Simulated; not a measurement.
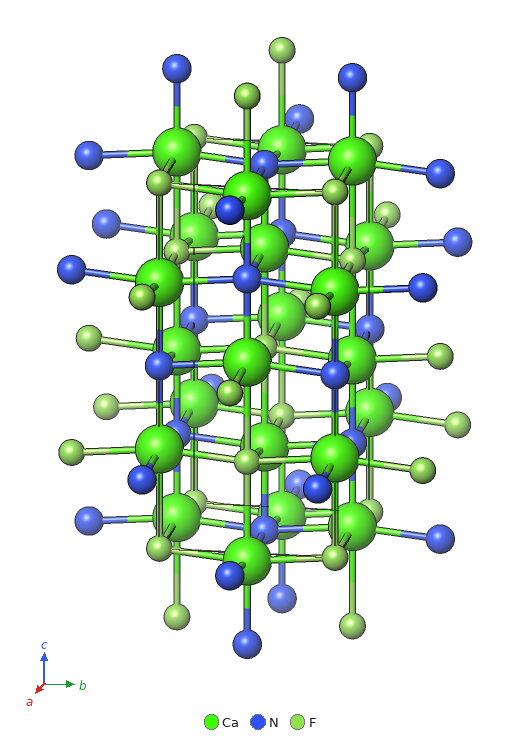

We look at a ball-and-stick model of the crystal slightly off an axis. The parallelepiped is the conventional unit cell. Some neighbours outside the box are added.

Size of the cell: a = 4.919 Å, b = 4.919 Å, c = 10.403 Å, α = 90.00°, β = 90.00°, γ = 90.00°.

The composition is Ca2NF.

Q: What lattice type does the structure have?

A: Body-centred tetragonal.

Q: Space group?

A: I4_1/amd (No. 141), with Ca on 8e, N on 4b and F on 4a.

Q: What is the coordination of F?

A: Six Ca in a distorted octahedral arrangement at about 2.5 to 2.8 Å.

Q: Does the bonding give isolated units, chains, sheets or a framework?

A: The bonds build a three-dimensional framework.

The cell started as a structure listed in the Materials Project. Earlier steps of the study may have refined or changed the cell and positions. It was the input of a calculation with the program.

The PBE single point behind this (16 atoms in its input) took 1.6 s of wall time on 4 threads (processor not recorded). The command was `dft run input.yaml --threads 4 --pin off --max-ram 5120MiB --backend cpu --events-out ev --progress --plain --runs-dir out`. The program was a development build.
